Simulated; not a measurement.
Consider ZrHg3.

```
Zr Hg
1.0
     4.32155    0.00000    0.00000
     0.00000    4.32155    0.00000
     0.00000    0.00000    4.36520
Zr Hg
1 3
Direct
  0.00000 0.00000 0.00000
  0.00000 0.50000 0.50000
  0.50000 0.00000 0.50000
  0.50000 0.50000 0.00000
```

Space group P4/mmm; changed on purpose from its base cell (equal xx and yy strain of -1 %, PAW files).

These are results of DFT, PBEsol, PAW with the program's default frozen-core files, scalar-relativistic, not measurements.

Q: Predict the valence pseudo-density and electron localisation function between the atoms.

A: Zr–Hg (3.07 Å): the density is about 0.21 e/Å³ at the midpoint; the ELF is about 0.25 at the midpoint; no shared electron pair shows on this line.

Q: Does the calculation make it a metal, or give it a gap?

A: It has no gap at the Fermi level in this calculation.

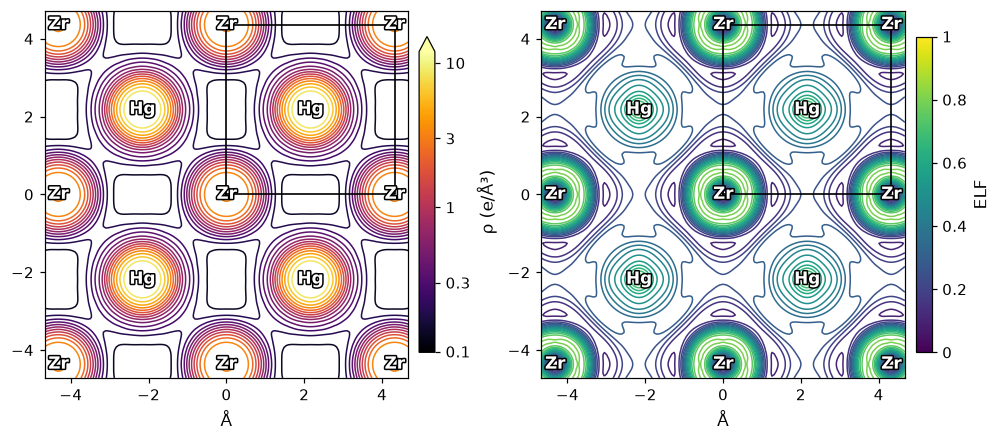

Computed valence pseudo-density and electron localisation function on the (100) plane of the conventional cell, in this order. 

Core electrons are frozen (PAW), and the valence fields are smoothed inside the atomic spheres.

Cost: the run behind this (4 atoms in its input) took 12 s of wall time on one thread of Intel Xeon Platinum 8488C (Sapphire Rapids), with a peak memory of 0.6 GiB. Launch command: `dft run input.yaml --threads 1 --pin off --max-ram 4096MiB --backend cpu --events-out ev --progress --plain --runs-dir out`. The host was shared with other jobs. The program was a development build.
